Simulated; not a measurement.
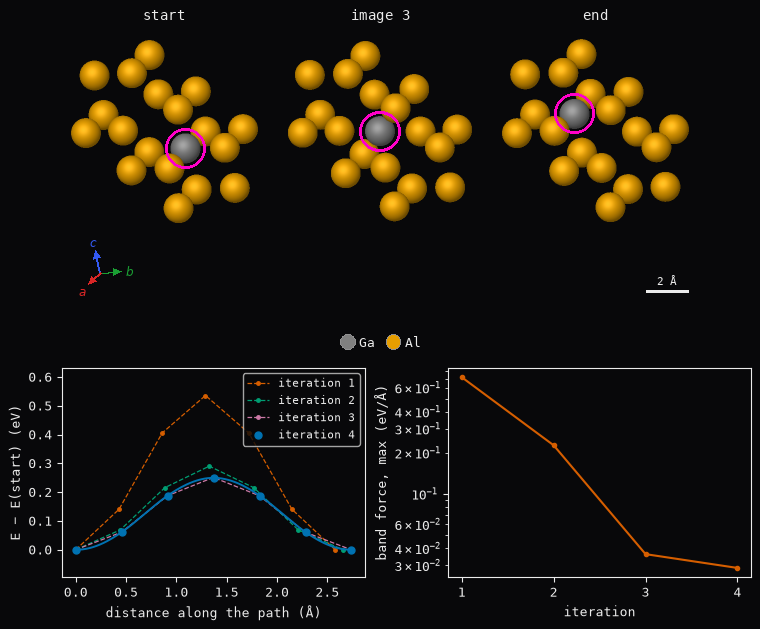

A nudged-elastic-band calculation for a defect cell of composition Al25Ga (26 atoms in the cell). Images are numbered from 0 (start) to 6 (end). The plot follows the band through its iterations. The picture is a spheres-only view of the atoms within 4.3 Å of the middle of the path, seen slightly off an axis. The moving atom is ringed, with any periodic copies.

These are results of DFT PBE, scalar-relativistic, plane waves, PAW, not measurements. Settings: plane-wave cutoff 420 eV; k-point mesh 3 × 3 × 3; Gaussian smearing 0.1 eV; 5 movable images; climbing image.

> Did the band converge, and can the barrier be trusted?

The run is converged, with reservations. The band converged in 4 iterations. The largest component of the band force went from 0.72 to 0.029 eV/Å. The climbing image converged on the top of the path. Its curvatures weren't checked. The first iteration put the highest image at 0.536 eV. The two ends have the same energy, and the highest point, image 3, lies 0.250 eV above the start.

Timing: a run of the PBE path search behind this (26 atoms in its input) took 5 min of wall time on 4 threads of AMD EPYC 7R43 (Zen 3), with a peak memory of 2.8 GiB. The host was shared, so the time is rough. The program was a development build.
